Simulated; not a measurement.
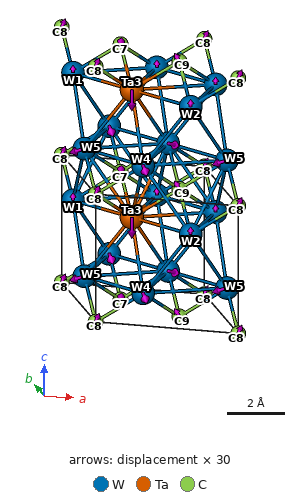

A relaxation of crystalline TaW5C3 (set up in P31m). The starting structure is drawn; purple arrows show the displacements (the part carried along by the change of the cell is left out), 30 times their true length.

A ball-and-stick model of the cell of the calculation, reduced to other axes, repeated 1 × 1 × 2 with one cell outlined, seen slightly off an axis. Lengths and directions refer to the drawn axes.

Case: 5 of 6 Ta sites taken by W, cell and atoms relaxed.

Level of theory: DFT PBEsol, scalar-relativistic, plane waves, PAW. (plane-wave cutoff 420 eV; k-point mesh 8 × 12 × 12; occupations gaussian; smearing width 0.1 eV; no spin polarisation; cell and atoms relaxed; force threshold 0.015 eV/Å; at most 60 steps)

What did the optimiser do to the structure, and how much energy did it gain?

The Ta atom moves most relative to the cell: 0.027 Å along −c. Largest moves by element: Ta 0.027 Å, W 0.021 Å, C 0.012 Å. The volume changes by −0.2 %, with a = b 5.273 → 5.278 Å (+0.1 %), c 4.691 → 4.672 Å (−0.4 %). Among the contacts that change: W–W 3.044 → 3.081 Å, W–W 2.960 → 2.933 Å, C–W 2.123 → 2.101 Å, Ta–W 2.960 → 2.980 Å. The space group stays P31m (No. 157). The energy falls by 31.6 meV per cell of the calculation in 4 accepted moves (6 points after the start). Largest force component: 0.69 eV/Å at the start, 0.0032 eV/Å at the end. Pressure: −0.97 GPa at the start and 0.02 GPa at the end. The line search rejected the trial step at point 1 of the run, counted from 0. The SCF was repeated once at an unchanged geometry on a basis and grid sized afresh for the cell, which shifted the energy by 0.3 meV per cell of the calculation at most. The run took 4.6 min on 2 threads of Arm Neoverse V2, with other jobs on the host, peak memory 0.9 GiB.
